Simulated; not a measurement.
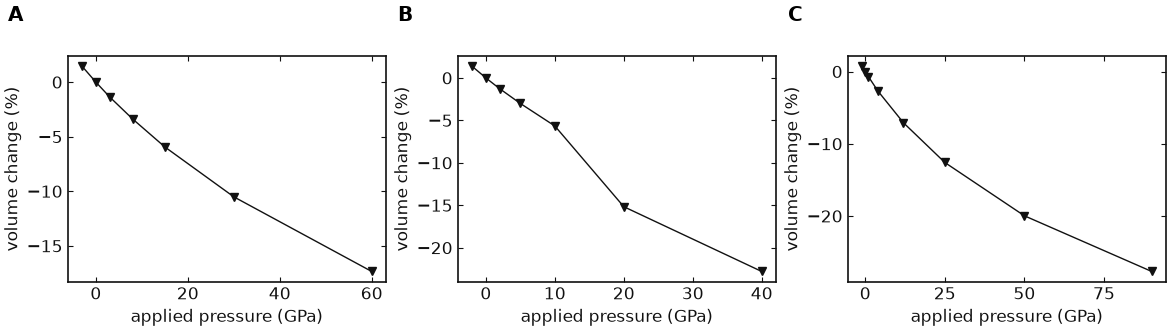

Each panel shows the volume change against applied pressure for one of these solids: Al₂Pt, Fm-3m (No. 225), 17.1 Å³/atom; CuO, Cccm (No. 66), 10.7 Å³/atom; TaCuN₂, R-3m (No. 166), 12.2 Å³/atom.

Method: volume, enthalpy and cell of a crystal along a series of hydrostatic pressures at zero temperature, keeping its symmetry; changes are against the given cell; the k mesh follows the cell and the gap; plane waves with PAW datasets, Γ-centred k mesh; energies extrapolated to zero smearing. Level: PBEsol, no spin polarisation.

Question: Match the panels to the solids.

Answer: A is TaCuN₂ (volume change from −17.35 % to 1.45 %); B is CuO (volume change from −22.80 % to 1.37 %); C is Al₂Pt (volume change from −27.68 % to 0.73 %).

For Al₂Pt, limits of the calculation: far from the equilibrium volume.

For CuO, limits of the calculation: no spin polarisation, a magnetic state may lie lower.

For TaCuN₂, limits of the calculation: a crossing between the sampled k points may be missed.

Cost: 22 timed runs behind this (inputs of 3 to 4 atoms) needed 5.1 s to 6.8 min of wall time each (median 54 s), on 1 to 2 threads of various Arm Neoverse and Intel Xeon processors. The hosts were shared with other jobs. The program was a development build.
